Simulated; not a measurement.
Ti8C9 and related structures: several calculations on one system

Part 1: Relaxation

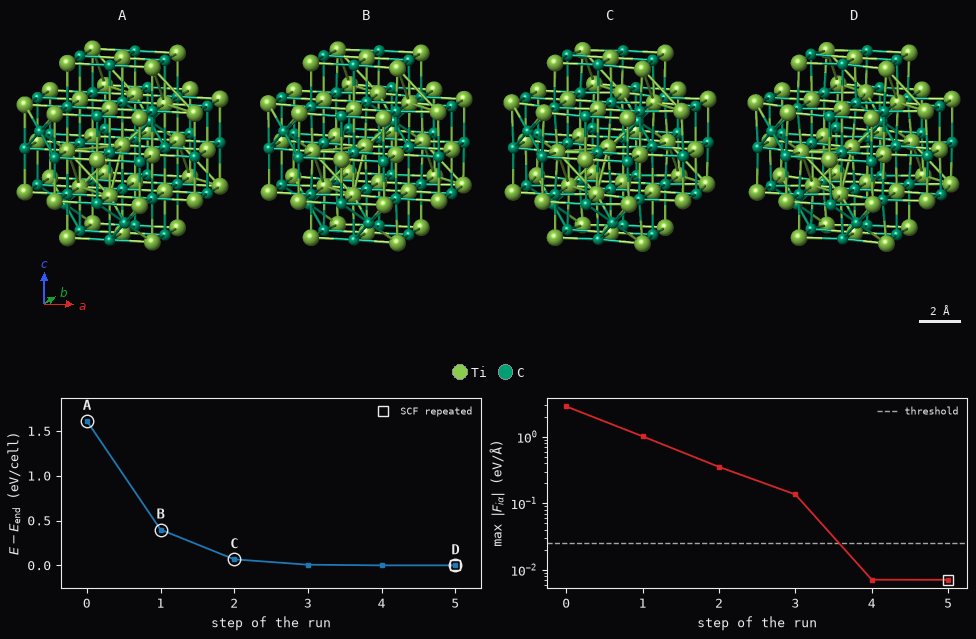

Frames of a relaxation of a defect cell of composition Ti8C9, marked on the history of the run. Style: ball-and-stick. Shown: the atoms within 5.8 Å of the atom that moves most (axes of the conventional cell (4 times the calculation's cell) (origin shifted)), slightly off an axis. Lengths and directions refer to the drawn axes.

Case: C interstitial, charge +0, atoms relaxed at the host's cell.

Theory: DFT PBE, scalar-relativistic, plane waves, PAW.

The input:
```yaml
crystal:
  lattice:
    - [0.0, 4.3327798708, -4.3327798708]
    - [4.3327798708, 4.3327798708, 0.0]
    - [4.3327798708, 0.0, -4.3327798708]
  atoms:
    - { symbol: Ti, position: [0.0, 0.0, 0.5] }
    - { symbol: Ti, position: [0.0, 0.5, 0.5] }
    - { symbol: Ti, position: [0.5, 0.0, 0.5] }
    - { symbol: Ti, position: [0.5, 0.5, 0.5] }
    - { symbol: Ti, position: [0.0, 0.0, 1.0] }
    - { symbol: Ti, position: [0.0, 0.5, 1.0] }
    - { symbol: Ti, position: [0.5, 0.0, 1.0] }
    - { symbol: Ti, position: [0.5, 0.5, 1.0] }
    - { symbol: C, position: [0.25, 0.75, 0.25] }
    - { symbol: C, position: [0.25, 0.25, 0.25] }
    - { symbol: C, position: [0.75, 0.75, 0.25] }
    - { symbol: C, position: [0.75, 0.25, 0.25] }
    - { symbol: C, position: [0.25, 0.75, 0.75] }
    - { symbol: C, position: [0.25, 0.25, 0.75] }
    - { symbol: C, position: [0.75, 0.75, 0.75] }
    - { symbol: C, position: [0.75, 0.25, 0.75] }
    - { symbol: C, position: [0.875, 0.375, 0.875] }
basis:
  ecutwfc: 420
  xc_grid: 2
kpoints:
  mp_grid: { grid: [5, 5, 5], shift: [0.0, 0.0, 0.0] }
hamiltonian:
  xc: pbe
scf:
  occupations: { method: gaussian, width: 0.1 }
output:
  forces: true
  stress: false
  eigenvalues: true
relax:
  adjacent_minimum: "off"
  f_tol: 0.025
  max_steps: 45
```

Command:
```bash
dft run input.yaml --threads 4 --pin off --max-ram 10240MiB --backend cpu --events-out ev --progress --plain --runs-dir out
```

> Describe the path.

Over 4 accepted moves (5 points after the start) the energy falls by 1.613 eV per cell of the calculation. Largest force component: 2.9 eV/Å at the start, 0.0071 eV/Å at the end. 1 step only repeated the SCF at the same geometry. The largest moves, 0.15 Å, are those of Ti2, Ti5, Ti6 and Ti8. Ti5 goes along [−1 −1 −1]. Largest moves by element: Ti 0.15 Å, C 0.12 Å. The cell stays as it was. Near-neighbour distances that change, for instance: Ti2–Ti5 3.064 → 2.819 Å, Ti2–Ti5 (another image) 3.064 → 3.309 Å, Ti2–C17 1.876 → 2.026 Å, C12–C17 1.876 → 1.755 Å. Among the angles between lasting bonds that change: Ti2–C11–Ti5 90.0° → 84.4°, Ti2–C11–Ti7 180.0° → 176.1°, C14–Ti7–C15 90.0° → 93.0°. Cost: 44 s on 4 threads of Intel(R) Xeon(R) Processor @ 2.50GHz (Skylake/Cascade Lake), with other jobs on the host, peak memory 0.69 GiB. From step 0 to 1: Ti atoms move most (0.09 Å), energy −1.214 eV per cell of the calculation. From step 1 to 2: Ti atoms move most (0.07 Å), energy −0.332 eV per cell of the calculation. From step 2 to 5: C atoms move most (0.05 Å), energy −67.5 meV per cell of the calculation.

```json
{"step": "0", "E − E(0), meV/atom": "0.00", "largest force component, eV/Å": "2.8736", "note": ""}
{"step": "1", "E − E(0), meV/atom": "-71.43", "largest force component, eV/Å": "1.0196", "note": ""}
{"step": "2", "E − E(0), meV/atom": "-90.94", "largest force component, eV/Å": "0.3542", "note": ""}
{"step": "3", "E − E(0), meV/atom": "-94.49", "largest force component, eV/Å": "0.1365", "note": ""}
{"step": "4", "E − E(0), meV/atom": "-94.91", "largest force component, eV/Å": "0.0071", "note": ""}
{"step": "5", "E − E(0), meV/atom": "-94.91", "largest force component, eV/Å": "0.0071", "note": "same geometry, SCF repeated"}
```

Limits of the set-up: the periodic images lie only 6.1 Å apart, so the values are limited by the cell's size.

Part 2: A change

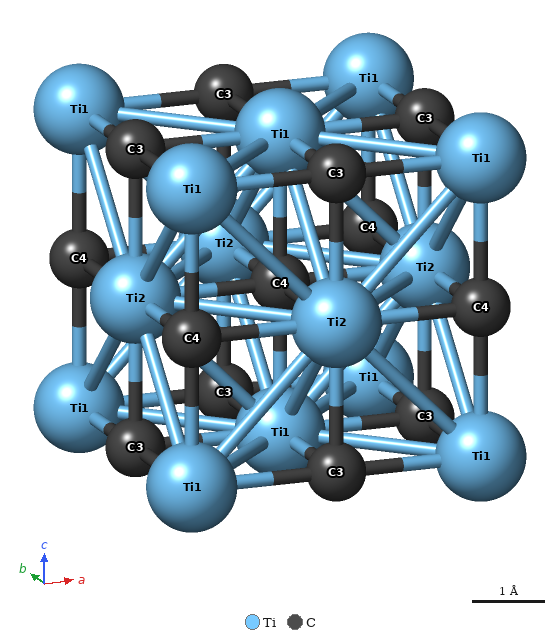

This is solid TiC (set up in Fm-3m). Style: ball-and-stick. Shown: the conventional cell (2 times the calculation's cell), slightly off an axis. Lengths and directions refer to the drawn axes.

These are results of an electronic-structure code, DFT r2SCAN, scalar-relativistic, plane waves, PAW, not measurements. (plane-wave cutoff 500 eV; k-point mesh 18 × 18 × 12; occupations gaussian; smearing width 0.1 eV; no spin polarisation)

Now this is done to it. Equal strain along all axes, −4.0 %, is applied. Symmetry leaves the atoms no freedom, so this is a single point.

Input file:
```yaml
crystal:
  lattice:
    - [2.0773577531, 2.0773577531, 0.0]
    - [-2.0773577531, 2.0773577531, 0.0]
    - [0.0, 0.0, 4.1547155063]
  atoms:
    - { symbol: Ti, position: [0.0, 0.0, 0.0] }
    - { symbol: Ti, position: [0.5, 0.5, 0.5] }
    - { symbol: C, position: [0.5, 0.5, 0.0] }
    - { symbol: C, position: [0.0, 0.0, 0.5] }
basis:
  ecutwfc: 500
kpoints:
  mp_grid: { grid: [18, 18, 12] }
hamiltonian:
  xc: r2scan
scf:
  occupations: { method: gaussian, width: 0.1 }
output:
  forces: true
  stress: true
  eigenvalues: true
  write_density: true
  write_potential: true
  elf: true
  volumetric_format: npy
```

Launched with:
```bash
dft run input.yaml --threads 1 --pin off --max-ram 2560MiB --backend cpu --events-out ev --progress --plain --runs-dir out
```

What does the calculation give for the changed structure?

The energy rises by 135 meV per atom. Pressure: 0.0 GPa before, 40.9 GPa after. All forces vanish by symmetry. Some distances before and after: Ti–Ti 3.060 → 2.938 Å, C–Ti 2.164 → 2.077 Å.

Drawn alike, the variant:

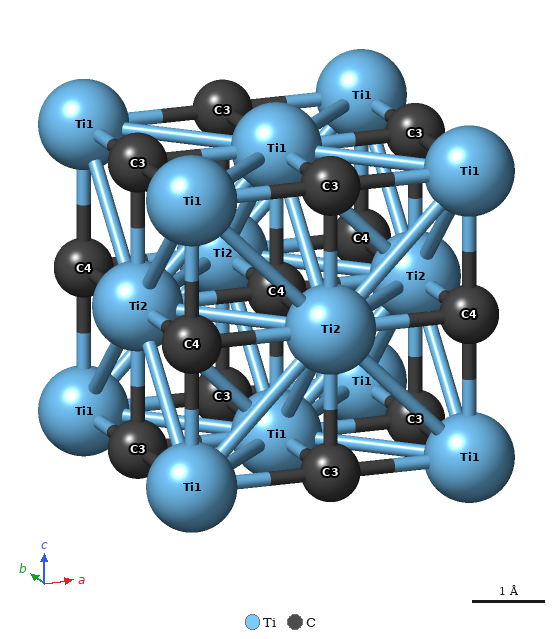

Part 3: Defect

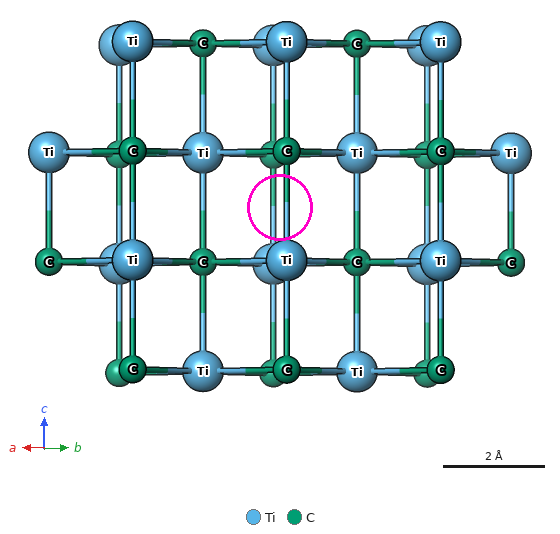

Perfect TiC. The picture is a ball-and-stick view of the atoms within 4.9 Å of one point, in a slice 4.2 Å thick across the line of sight, seen from a free direction.

Computed with DFT PBE, scalar-relativistic, plane waves, PAW. Set-up: plane-wave cutoff 420 eV; k-point mesh 5 × 5 × 5; occupations gaussian; smearing width 0.1 eV; no spin polarisation. The cell is small and the k-mesh coarse, so the numbers are rough. The axes drawn are those of the host's conventional cell.

An extra carbon atom is put between the host's atoms (an interstitial) at the ringed place, in charge state 0. The supercell has 16 sites, and the atoms are relaxed at the host's cell.

**Predict the relaxed surroundings of the defect.**

The C atom starts at a place that has, in the undisturbed host, about 4 C at 1.88 Å, 4 Ti at 1.88 Å around it and ends with 4 C at 1.75 Å, 4 Ti at 2.03 Å. Of the host's atoms, a titanium atom moves furthest from its site, by 0.15 Å. Relaxing the atoms from the host's sites lowers the energy by 1.61 eV. At a tolerance of 0.02 Å the relaxed supercell has space group F-43m.

The relaxed defect, seen from the same direction:

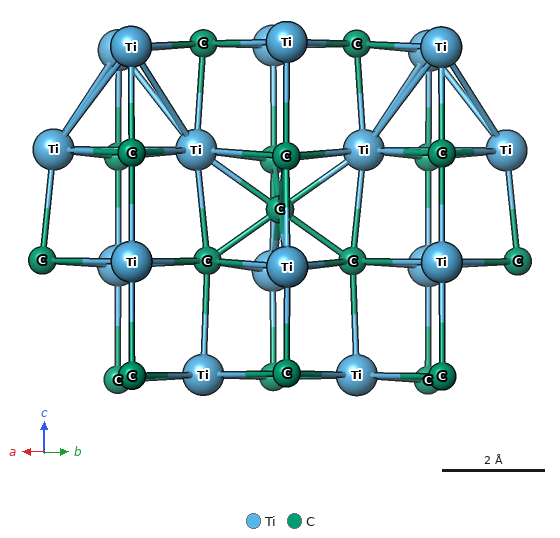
